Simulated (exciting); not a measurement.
**TaN: 7 runs along one coordinate**

System: TaN (P-6m2, 2 atoms in the cell).
Method: Kohn-Sham DFT of a periodic cell, PBEsol, all-electron LAPW+lo, shipped species files, no spin polarisation (exciting sodium).

The 7 runs differ only in the geometry, by an even scaling of the cell at fixed fractional positions. The structure derives from an entry of the Crystallography Open Database.

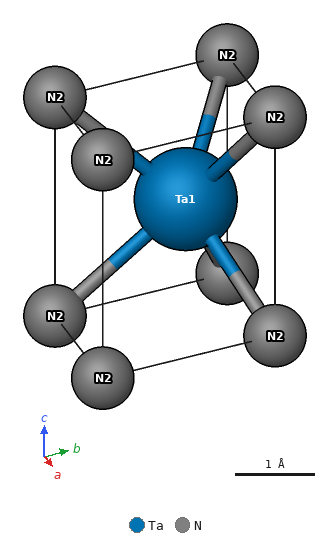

Figure 1. The structure of run 4 (ball-and-stick view of the cell of the calculation, seen slightly off an axis; atoms are numbered from 1 in the order of the input). An atom can appear more than once, as a periodic image.

## Input of run 4
```
<input>
  <title>TaN</title>
  <structure speciespath="./" tshift="false">
    <crystal scale="1">
      <basevect>5.552017451747 0.000000000000 0.000000000000</basevect>
      <basevect>-2.776008716425 4.808188159989 0.000000000000</basevect>
      <basevect>0.000000000000 0.000000000000 5.448084593591</basevect>
    </crystal>
    <species speciesfile="Ta.xml" rmt="2.3">
      <atom coord="0.333333333300 0.666666666700 0.500000000000"/>
    </species>
    <species speciesfile="N.xml" rmt="1.45">
      <atom coord="0.000000000000 0.000000000000 0.000000000000"/>
    </species>
  </structure>
  <groundstate do="fromscratch" ngridk="10 10 9" rgkmax="7.5" gmaxvr="14" lmaxapw="10" lmaxmat="10" lmaxvr="8" xctype="GGA_PBE_SOL" stype="Fermi Dirac" swidth="0.00183747" nempty="14" ValenceRelativity="iora*" epsengy="1e-05" epspot="1e-05" maxscl="60" tforce="true" outputlevel="normal"/>
</input>
```

Command:
```bash
OMP_NUM_THREADS=1 exciting_smp
```

Run 5 has the same physical settings and fractional positions; its lattice vectors (Å) are:
```
   2.957459    0.000000    0.000000
  -1.478729    2.561234    0.000000
   0.000000    0.000000    2.902095
```

## Results, with one run withheld

```tsv
run	volume per atom (Å³)	free energy per atom, from the lowest run given (meV)
1	10.129	28.82
2	10.345	8.79
3	10.560	0.00
4	10.776	1.44
5	10.991	?
6	11.207	30.78
7	11.422	57.05
```

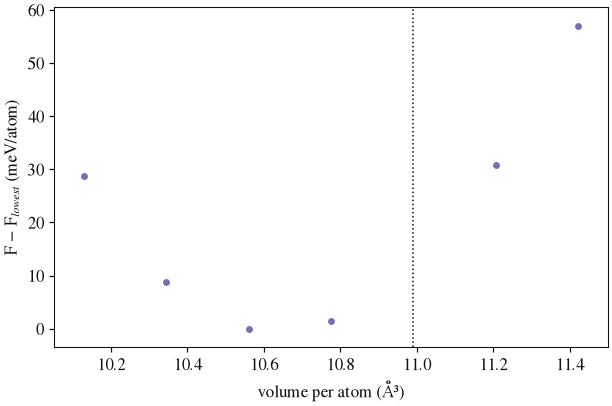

Figure 2. Free energy per atom of the runs given; the dotted line marks run 5.

Fit the runs given and predict run 5.

A cubic polynomial in V^(−2/3) (the Birch–Murnaghan form), fitted to the 6 runs given, misses them by at most 0.03 meV per atom. With x = V^(−2/3) − 0.20564 Å⁻², it reads F = 0.1942 − 1403.9 x + 6.2665e+05 x² + 16548 x³ (meV per atom). At run 5 it gives 11.93 meV per atom, and the run itself gives 11.98. The fit has its minimum at 10.637 Å³ per atom, where V d²F/dV² gives 359 GPa. Cell shape and fractional positions are held, so this is the stiffness under even scaling; the relaxed bulk modulus wasn't computed.

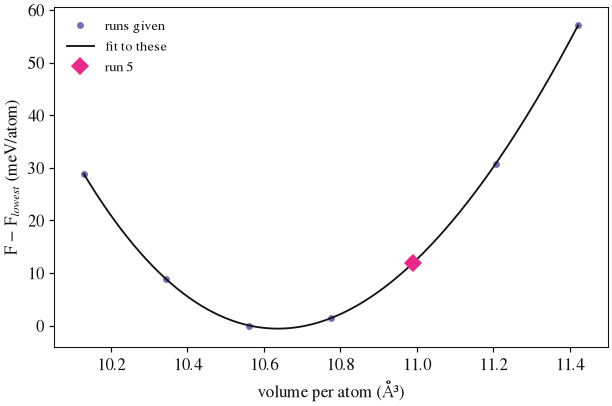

Figure 3. The fit and the withheld run.

## Some lines of the output (run 5)
```
[...]
 Absolute change in total energy   (target) :  0.877725E-04  ( 0.100000E-04)
 Total energy                               :    -15676.13321049
 Fermi energy                               :         0.55712245
 DOS at Fermi energy (states/Ha/cell)       :         0.83877835
 Absolute change in total energy   (target) :  0.156781E-04  ( 0.100000E-04)
 Total energy                               :    -15676.13320120
 DOS at Fermi energy (states/Ha/cell)       :         0.83877820
 Absolute change in total energy   (target) :  0.929261E-05  ( 0.100000E-04)
 Total energy                               :    -15676.13320375
 Fermi energy                               :         0.55712248
 DOS at Fermi energy (states/Ha/cell)       :         0.83877861
 Absolute change in total energy   (target) :  0.255796E-05  ( 0.100000E-04)
 Total energy                               :    -15676.13320341
 DOS at Fermi energy (states/Ha/cell)       :         0.83877862
```

Notes: Spin–orbit coupling is left out, which matters for Ta.

Wall times with 2 atoms in the input: PBEsol single point, 5.3 min; PBEsol equation of state (6 runs), 4.4 to 6.3 min each. They ran on one thread of Arm Neoverse V2. The times give a sense of scale, and aren't a controlled comparison. The hosts were shared with other jobs.
